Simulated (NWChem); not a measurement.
# C4H6 (cyclobutene) at B3LYP/def2-SVP

Aim: the electronic atomisation energy of C4H6 (cyclobutene) at B3LYP/def2-SVP, from 3 runs. 

The results are computed with NWChem 7.3.0.

**Experimental background.**

NIST CCCBDB quotes, for the gas: dipole moment 0.13 D.

The results are compared with them further down.

## Step 1: The system as given

The species is C4H6 (10 atoms), meant as a singlet with charge 0. As SMILES, `C1=CCC1`. The shape is that of a PBE0-D4/def2-TZVP optimisation.

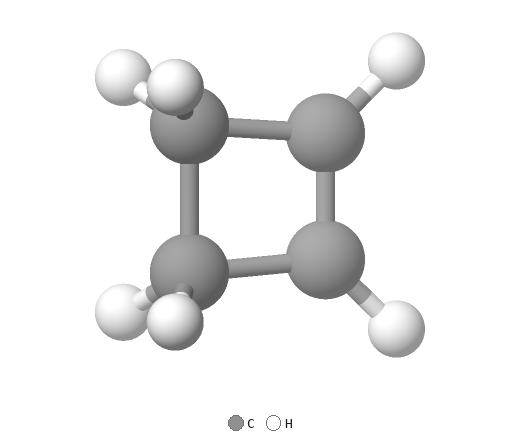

The structure, seen from a chosen angle (carbon grey, hydrogen white).

## Step 2: The energy at B3LYP/def2-SVP

Contents of m1.nw:

```
start m1
memory total 2200 mb

geometry units angstrom noautosym nocenter noautoz
C    -0.330000    1.010500   -0.386400
C    -1.095000    0.121800    0.249600
C     0.015700   -0.884200    0.415100
C     0.909300    0.154000   -0.327900
H    -0.516400    1.994800   -0.800900
H    -2.137500    0.111500    0.547000
H    -0.118800   -1.833400   -0.110700
H     0.317500   -1.095900    1.444600
H     1.737300    0.553600    0.264000
H     1.301000   -0.184000   -1.291300
end

basis spherical bse
* library def2-SVP
end

dft
xc b3lyp
grid fine
convergence energy 1e-08
iterations 100
mulliken
noprint "final vectors analysis"
end

task dft energy
```

Started as:

```bash
$ nwchem m1.nw > m1.out
```

Log:

```text
[...]
          Wavefunction type:  closed shell.
          No. of atoms     :    10
          No. of electrons :    30
[...]
          Charge           :     0
          Spin multiplicity:     1
[...]
          AO basis - number of functions:    86
[...]
              XC Information
              --------------
                         B3LYP Method XC Potential
                     Hartree-Fock (Exact) Exchange  0.200
                        Slater Exchange Functional  0.800 local
                    Becke 1988 Exchange Functional  0.720 non-local
              Lee-Yang-Parr Correlation Functional  0.810
                  VWN I RPA Correlation Functional  0.190 local
[...]
 d= 0,ls=0.0,diis     1   -155.8266338934 -2.70D+02  1.06D-02  2.70D-01     1.7
[...]
 d= 0,ls=0.0,diis     8   -155.8609815125 -1.90D-09  1.45D-07  1.00D-10    11.7
         Total DFT energy =     -155.860981512518
      One electron energy =     -433.209993506659
           Coulomb energy =      187.565436526540
    Exchange-Corr. energy =      -23.911368525558
 Nuclear repulsion energy =      113.694943993158
[...]
      Total Density - Mulliken Population Analysis
     ---------------------------------------------
    Atom       Charge   Shell Charges
 -----------   ------   -------------------------------------------------------
    1 C    6     6.08   1.99  0.91  0.41  2.07  0.66  0.04
    2 C    6     6.08   1.99  0.91  0.41  2.07  0.66  0.04
    3 C    6     5.93   1.98  0.93  0.03  2.12  0.83  0.04
    4 C    6     5.93   1.98  0.93  0.03  2.12  0.83  0.04
    5 H    1     1.02   0.76  0.24  0.02
    6 H    1     1.02   0.76  0.24  0.02
    7 H    1     0.99   0.75  0.21  0.02
    8 H    1     0.99   0.75  0.21  0.02
    9 H    1     0.99   0.75  0.21  0.02
   10 H    1     0.99   0.75  0.21  0.02
[...]
```

Run time: 12 s. Hardware: 1 thread of Intel Xeon Platinum 8559C (Emerald Rapids), shared host; peak memory 0.11 GiB.

## Step 3: The C atom at the same level

Contents of work.nw:

```
start work
memory total 2200 mb
geometry noautosym nocenter noautoz
  C     0.000000    0.000000    0.000000
end
basis "ao basis" spherical bse
  * library def2-SVP
end
dft
  xc b3lyp
  mult 3
  grid fine
  convergence energy 1e-08
  maxiter 100
  mulliken
  print low
end
task dft energy
```

Run the same way, it converges to -37.81406 Eh (log not shown).

## Step 4: The H atom

Contents of h.nw:

```
start h
memory stack 880 mb heap 220 mb global 1100 mb
charge 0

geometry units angstroms noautosym nocenter noautoz
  H      0.000000     0.000000     0.000000
end

basis spherical bse
  * library def2-SVP
end

dft
  xc b3lyp
  mult 2
  grid fine
  convergence energy 1e-08
  iterations 100
  mulliken
  print low
end

task dft
```

Run the same way, it converges to -0.50126 Eh (log not shown).

## Step 5: Outcome

At B3LYP/def2-SVP:

| quantity | value |
| --- | --- |
| molecule: total energy | -155.86098 Eh |
| molecule: dipole moment | 0.15 D |
| C atom: total energy | -37.81406 Eh |
| C atom: ⟨S²⟩ | 2.003 |
| H atom: total energy | -0.50126 Eh |
| H atom: ⟨S²⟩ | 0.750 |
| electronic atomisation energy | 43.462 eV |

Taking the molecule apart into free atoms costs 43.46 eV (4193 kJ/mol), before zero-point energy and without spin-orbit coupling. Mulliken charges (molecule) run from -0.08 on C1 to +0.07 on C3; they depend strongly on the basis. At B3LYP/def2-SVP: The measured dipole moment is 0.13 D (NIST CCCBDB); the computed value is 0.02 D (18 %) too high.
